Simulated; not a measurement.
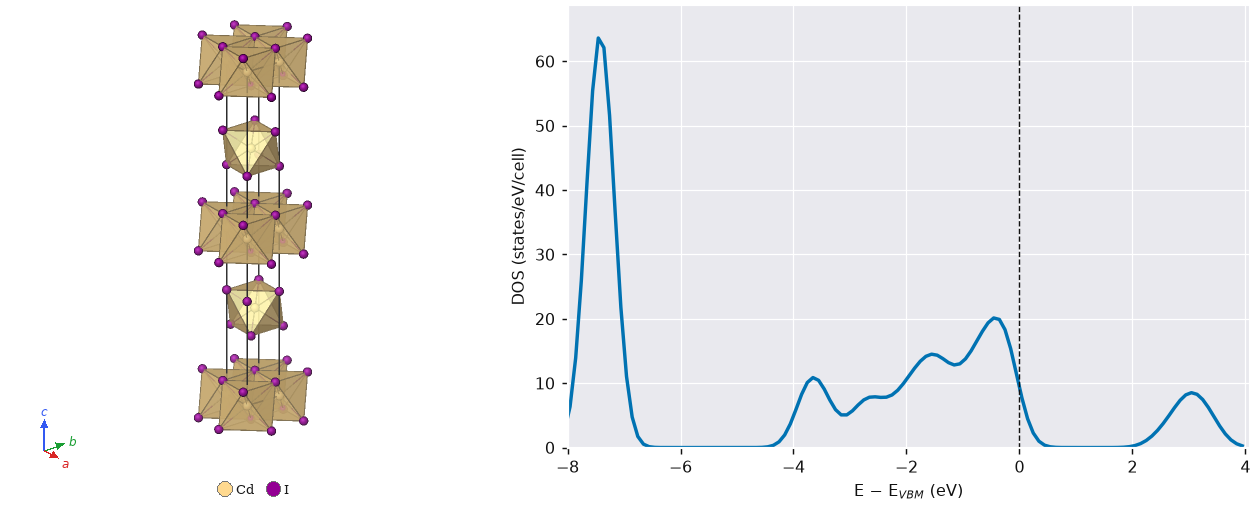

Density of states, beside the structure. Energies are counted from the top of the valence band. The DOS curve is built from the levels of the k mesh with Gaussians 0.55 eV wide, which also blur the band edges; ripples of that width can come from the mesh.

System: CdI₂, space group P-3m1, 12 atoms in the cell, relaxed with r2SCAN+rVV10.

Space group P-3m1 (No. 164). a = 4.249 Å, b = 4.249 Å, c = 27.542 Å, α = 90.00°, β = 90.00°, γ = 120.00°
```tsv
atom	site	symmetry	x	y	z
Cd	1a	-3m.	0.0000	0.0000	0.0000
Cd	2d	3m.	0.6667	0.3333	0.7500
Cd	1b	-3m.	0.0000	0.0000	0.5000
I	2c	3m.	0.0000	0.0000	0.3124
I	2d	3m.	0.6667	0.3333	0.4376
I	2d	3m.	0.3333	0.6667	0.8124
I	2d	3m.	0.6667	0.3333	0.9376
```

Level of theory: PBE, built-in PAW set, no spin polarisation, no spin-orbit coupling, 12×12×2 k mesh, 420 eV cutoff.

Metal or insulator, going by the density of states?

There is a gap; over the k points computed it is 2.25 eV (indirect; the smallest direct gap on the k mesh is 2.39 eV).

Where is the tallest peak of the filled states in the window?

Within the window shown, the tallest peak of the filled states lies 7.5 eV under the valence-band top, at about 64 states per eV and cell.

Spin-orbit coupling is left out, which matters for I. LDA, GGA and most meta-GGA functionals understate gaps. The cell comes from a database of computed structures, and whether it is the stable form of this composition wasn't checked.

Time and hardware: the PBE band structure behind this (12 atoms in its input) took 17 s of wall time on one NVIDIA H100 GPU, with 2 threads of AMD EPYC 7R13 (Zen 3). The host was shared, so the time is rough. The program was a development build.
